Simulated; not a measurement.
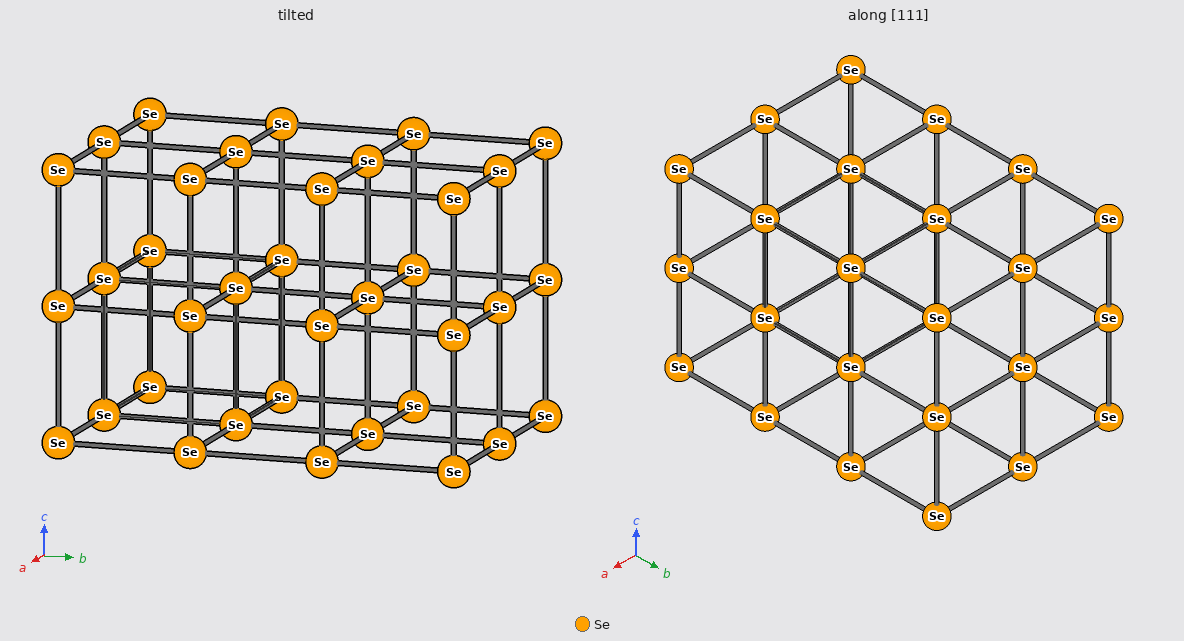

Ball-and-stick drawing of the structure, looking slightly off an axis and along [111]. The solid box is one conventional unit cell, and 2×3×2 cells are shown. Cell: a = 2.893 Å, b = 2.893 Å, c = 2.893 Å, α = 90.00°, β = 90.00°, γ = 90.00°.

Notes on the structure:

- The element is selenium.
- Space group Pm-3m (No. 221), lattice primitive cubic.
- In terms of structure types, this is simple cubic (α-Po type).
- The cell holds one atom.
- Each Se atom is coordinated by six Se in an octahedral arrangement at about 2.9 Å.
- The bonds build a three-dimensional framework.

Its origin is a structure listed in the Materials Project. The cell was then strained or its atoms displaced on purpose. An electronic-structure calculation with the program was run on it.

At this level of theory the cell isn't at rest (stretched, at -4 GPa), so its distances can differ from those at equilibrium, the more so the softer the solid.

Cost: the PBE single point behind this took 5.2 s (wall time) on one thread (processor not recorded). Command: `dft run input.yaml --threads 1 --pin off --max-ram 1331MiB --backend cpu --events-out ev --progress --plain --runs-dir out`. The program was a development build.
